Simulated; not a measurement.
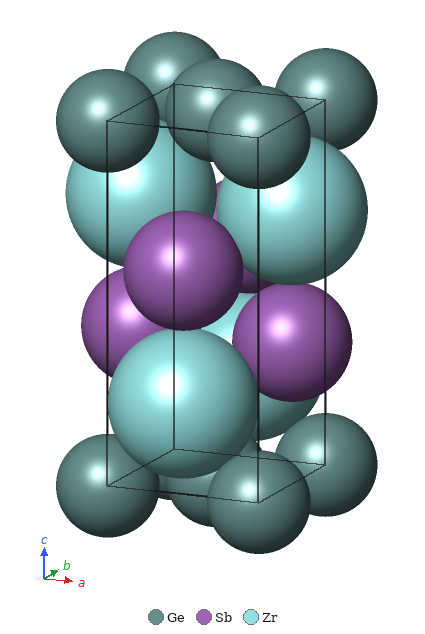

The crystal in a space-filling representation, seen slightly off an axis. One conventional unit cell is outlined, and atoms on its boundary appear in each equivalent place.

ZrGeSb, PbFCl type, space group P4/nmm (No. 129), a = 3.822 Å, b = 3.822 Å, c = 8.715 Å, α = 90.00°, β = 90.00°, γ = 90.00°. The model was built from a structure listed in the Materials Project. Earlier steps of the study may have refined or changed the cell and positions. The program was used for an electronic-structure calculation on it.

This one geometry was computed with an electronic-structure code (DFT, plane waves, PAW) at three levels of theory: PBE, r2SCAN and PBE with spin-orbit coupling.

How does the band gap change with the level of theory?

All levels give a metal.

Collect the results in a table.

| level | cutoff (eV) | k-mesh of the run's cell | gap (eV) | pressure (GPa) |
| --- | --- | --- | --- | --- |
| PBE | 420 | 8×8×4 | metal | 0.9 |
| r2SCAN | 500 | 8×8×4 | metal | 0.0 |
| PBE with spin-orbit coupling | 420 | 8×8×4 | metal | 1.0 |

Gaps are taken on the k-mesh, the band path or extra points of each run.

Wall times with 6 atoms in the input: PBE single point, 0.9 s on 8 threads of AMD EPYC 9R45 (Zen 5); PBE single point with spin-orbit coupling, 27 s on 8 threads of AMD EPYC 9R45 (Zen 5); r2SCAN single point, 28 s on 8 threads of Intel Xeon at 2.5 GHz (Skylake/Cascade Lake). Each time covers all that its run computed. The hosts were shared, and the program was a development build.
